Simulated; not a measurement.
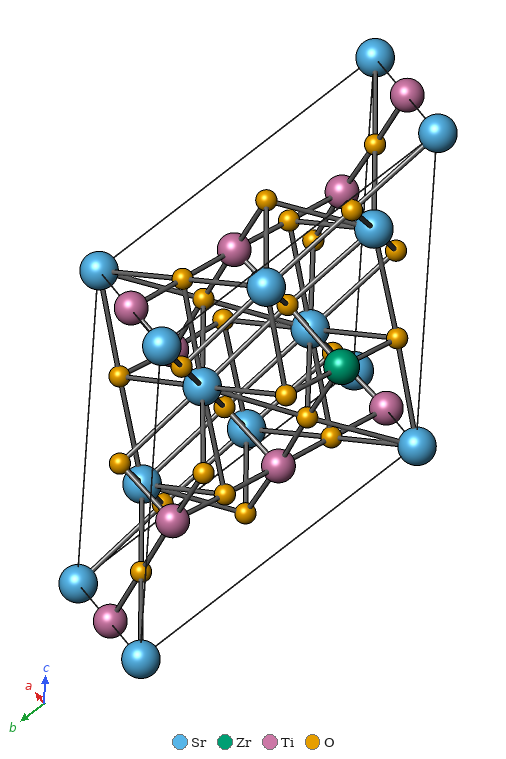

Crystal structure, ball-and-stick style, seen from a general direction. The outline marks the simulation cell.

Characterise what is shown.

The stoichiometry is Sr$_{7}$ZrTi$_{6}$O$_{21}$. Space group: R-3 (No. 148). Lattice: rhombohedral (trigonal R). The cell comprises 1 formula unit: 7 Sr, 1 Zr, 6 Ti, 21 O. Sr is surrounded by twelve O in a cuboctahedral arrangement. Zr sits among six O in an octahedral arrangement. The Ti atoms are each bonded to six O in an octahedral arrangement. With all contacts inside bonding distance counted, the coordination numbers are O 6. The bonds build a three-dimensional framework.

Its origin is a structure listed in the Materials Project, repeated into a supercell with a point defect put in. The atoms were relaxed in a fixed cell with the program, DFT PBEsol, scalar-relativistic, plane waves, PAW.

Cost: a run of the PBEsol relaxation behind this (35 atoms in its input) took 39 s of wall time on 8 threads of Arm Neoverse V2, with a peak memory of 2.2 GiB. The host was shared, so the time is rough. The program was a development build.
